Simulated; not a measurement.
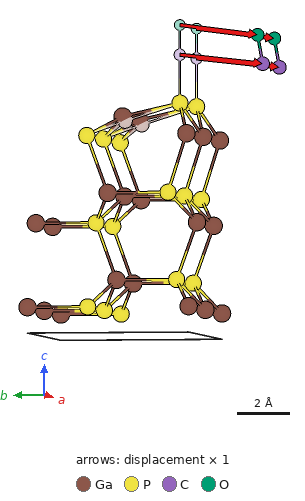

A constrained relaxation of a slab of composition Ga$_{6}$P$_{6}$CO (cut from the P6_3mc phase). The starting structure is drawn faded, the final one solid; red arrows show the displacements, at their true length.

Style: ball-and-stick. Shown: the 2 × 1 repeat of the cell, outlined in the plane, without the vacuum, from a free direction.

Case: CO put at a top P site. The slab is the (1 0 0) face of GaP with CO on it. 6 atoms are held fixed.

The calculation used DFT PBEsol, scalar-relativistic, plane waves, PAW.

Input file:
```yaml
crystal:
  lattice:
    - [3.8327800494, 0.0, 0.0]
    - [0.0, 6.3185017426, 0.0]
    - [0.0, 0.0, 27.8949980764]
  atoms:
    - { symbol: Ga, position: [0.0, 0.9999378084, 0.3047141275] }
    - { symbol: P, position: [0.0, 0.6260621916, 0.3047141275] }
    - { symbol: Ga, position: [0.5, 0.4999378084, 0.3443781667] }
    - { symbol: P, position: [0.5, 0.1260621916, 0.3443781667] }
    - { symbol: Ga, position: [0.5, 0.9999378084, 0.423706245] }
    - { symbol: P, position: [0.5, 0.6260621916, 0.423706245] }
    - { symbol: Ga, position: [0.0, 0.502365132, 0.4627075394] }
    - { symbol: P, position: [0.0, 0.1273489112, 0.4629101817] }
    - { symbol: Ga, position: [0.0, 1.0121440237, 0.5445974655] }
    - { symbol: P, position: [0.0, 0.6313515802, 0.5435648984] }
    - { symbol: Ga, position: [0.5, 0.4465066538, 0.5646095266] }
    - { symbol: P, position: [0.5, 0.1065515455, 0.5886453677] }
    - { symbol: C, position: [0.5, 0.1065515455, 0.656040963] }
    - { symbol: O, position: [0.5, 0.1065515455, 0.697266992] }
basis:
  ecutwfc: 420
kpoints:
  mp_grid: { grid: [7, 4, 1] }
hamiltonian:
  xc: pbesol
scf:
  occupations: { method: gaussian, width: 0.05 }
output:
  forces: true
  eigenvalues: true
  write_density: true
  write_potential: true
  elf: true
  volumetric_format: npy
relax:
  adjacent_minimum: "off"
  f_tol: 0.03
  max_steps: 70
  constraints: [{ sites: [0, 1, 2, 3, 4, 5] }]
efield:
  axis: 3
  dipole_correction: true
  ramp_width: 0.04
```

Launched with:
```bash
dft run input.yaml --threads 2 --pin off --max-ram 5120MiB --backend cpu --events-out ev --progress --plain --runs-dir out
```

Question: What did the optimiser do to the structure, and how much energy did it gain?

Answer: The atom that moves furthest is C13 (3.27 Å within the plane). By element the largest moves are C 3.27 Å, O 3.08 Å, Ga 0.20 Å, P 0.04 Å. The lattice vectors keep their values. Some distances before and after: Ga11–C13 4.889 → 2.170 Å, P12–C13 1.880 → 3.574 Å, Ga11–P12 2.250 → 2.305 Å, Ga7–P10 2.398 → 2.371 Å. New near contacts form, among them: Ga11–C13 (4.89 → 2.17 Å). Near contacts open, among them: P12–C13 (1.88 → 3.57 Å). Among the angles between lasting bonds that change: Ga7–P10–Ga11 93.8° → 99.3°, Ga9–P10–Ga11 120.0° → 116.8°, Ga9–P12–Ga11 95.0° → 97.2°. After 26 accepted moves (27 points after the start) the energy has fallen by 2.366 eV per cell of the calculation. The largest force component left free by the constraints goes from 3 to 0.013 eV/Å. 1 step only repeated the SCF at the same geometry.

Limits of the set-up: the periodic images lie only 3.8 Å apart, so the values are limited by the cell's size.

The PBEsol relaxation behind this (14 atoms in its input) needed 23 min on 2 threads of Intel Xeon at 2.7 GHz, with a peak memory of 1.3 GiB. The host was shared, so the time is rough. The program was a development build.
